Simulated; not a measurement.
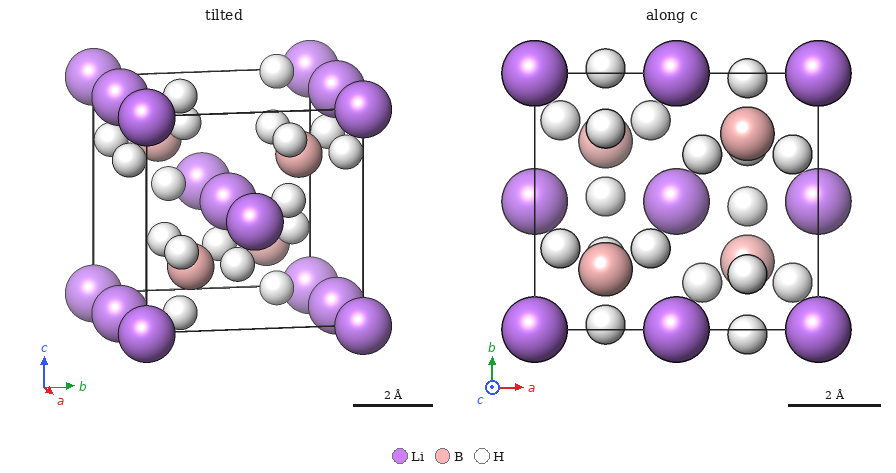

The image is a spheres-only drawing of a crystal, viewed slightly off an axis and along the c axis. The lines enclose the conventional unit cell; boundary atoms appear with their images.

Cell constants: a = 6.23 Å, b = 5.63 Å, c = 5.58 Å, α = 90.00°, β = 90.00°, γ = 90.00°.

Q: Read off the composition.

A: LiBH4. The cell holds 4 Li, 4 B, 16 H, counting shared atoms by their share.

Q: Identify the Bravais lattice.

A: Base-centred orthorhombic.

It goes back to a structure listed in the Materials Project. The geometry was optimised with DFT, r2SCAN+rVV10, plane waves, PAW.

Time and hardware: the r2SCAN+rVV10 relaxation behind this (12 atoms in its input) took 65 s of wall time on 4 threads of Arm Neoverse N1, with a peak memory of 0.68 GiB. The host was shared with other jobs. The program was a development build.
